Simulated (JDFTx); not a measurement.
## Pa: 6 runs along one coordinate

System: Pa (I4/mmm, 1 atom in the cell).
Method: Kohn-Sham DFT of a periodic cell, PBE, PseudoDojo-SR-PBE-0.5-standard, no spin polarisation (JDFTx 1.7.0 (patched build)).

The 6 runs differ only in the geometry, by an even scaling of the cell at fixed fractional positions. The structure derives from an entry of the Crystallography Open Database.

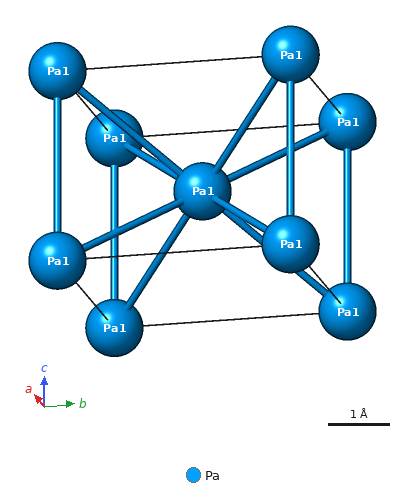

Figure 1. The structure of run 4 (ball-and-stick view of the cell 2 times as large as that of the calculation, set on its symmetry axes, seen at an oblique angle; atoms are numbered from 1 in the order of the input).

## Input of run 4
```
lattice \
   -3.7331484176     3.7331484176     3.7331484176 \
    3.7331484176    -3.7331484176     3.7331484176 \
    3.0797285545     3.0797285545    -3.0797285545
coords-type Lattice
ion Pa     0.0000000000     0.0000000000     0.0000000000 1

ion-species pseudo/Pa.upf
elec-cutoff 42
elec-ex-corr gga-PBE
kpoint-folding 11 11 11
elec-smearing Fermi 0.0018374661
elec-n-bands 18
electronic-SCF nIterations 100 energyDiffThreshold 1e-08
electronic-minimize nIterations 30 energyDiffThreshold 1e-7
forces-output-coords Cartesian

dump-name run.$VAR
dump End Ecomponents EigStats BandEigs Kpoints Forces Stress
```

Command:
```bash
jdftx -c 1 -i Pa.in -o Pa.out
```

Run 2 differs from it as follows:
```diff
-   -3.7331484176     3.7331484176     3.7331484176 \
-    3.7331484176    -3.7331484176     3.7331484176 \
-    3.0797285545     3.0797285545    -3.0797285545
+   -3.6836969205     3.6836969205     3.6836969205 \
+    3.6836969205    -3.6836969205     3.6836969205 \
+    3.0389326442     3.0389326442    -3.0389326442
```

## Results, with one run withheld

| run | volume per atom (Å³) | free energy per atom, from the lowest run given (meV) | pressure (GPa) |
| --- | --- | --- | --- |
| 1 | 23.944 | 7.51 | 3.28 |
| 2 | 24.443 | ? | ? |
| 3 | 24.942 | 0.00 | −0.84 |
| 4 | 25.441 | 5.42 | −2.63 |
| 5 | 25.939 | 16.27 | −4.33 |
| 6 | 26.438 | 32.02 | −5.89 |

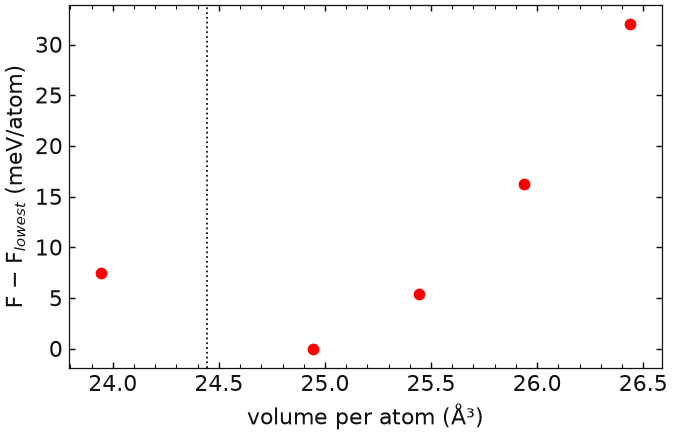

Figure 2. Free energy per atom of the runs given; the dotted line marks run 2.

Estimate the energy of run 2 from the others.

A cubic polynomial in V^(−2/3) (the Birch–Murnaghan form), fitted to the 5 runs given, misses them by at most 0.02 meV per atom. With x = V^(−2/3) − 0.11598 Å⁻², it reads F = 3.5686 − 4514.9 x + 1.2392e+06 x² − 1.7662e+06 x³ (meV per atom). At run 2 it gives 0.49 meV per atom, and the run itself gives 0.51. The slope of the fit gives a pressure −dF/dV of 1.17 GPa there, and the run prints 1.15 GPa. The fit has its minimum at 24.731 Å³ per atom, where V d²F/dV² gives 98.3 GPa. Cell shape and fractional positions are held, so this is the stiffness under even scaling; the relaxed bulk modulus wasn't computed.

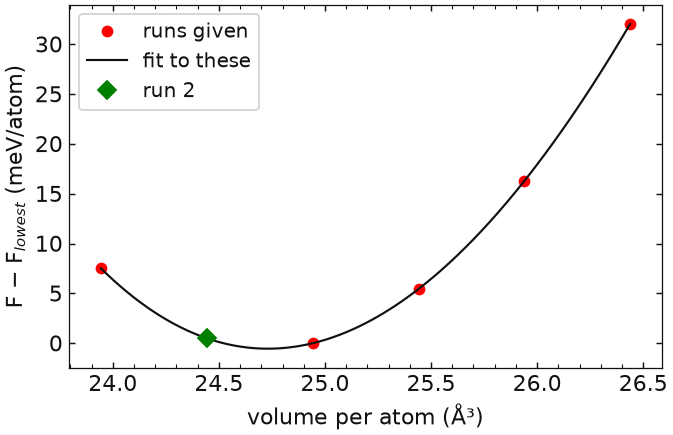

Figure 3. The fit and the withheld run.

## Some lines of the output (run 2)
```
[...]
unit cell volume = 164.949
     Etot =     -189.5130503621151377
        F =     -189.5137883293424466
	HOMO-LUMO gap: +0.000027
	Optical gap  : +0.001043 at state 108 ( [ +0.272727 +0.454545 -0.454545 ] spin 0 )
```

Notes: Spin–orbit coupling is left out, which matters for Pa.

Run times: 6 timed runs behind this (PBE equation of state) needed 4.1 to 5.3 min of wall time each (median 4.8 min), on one thread of Intel Xeon Platinum 8488C (Sapphire Rapids). The hosts were shared with other jobs.
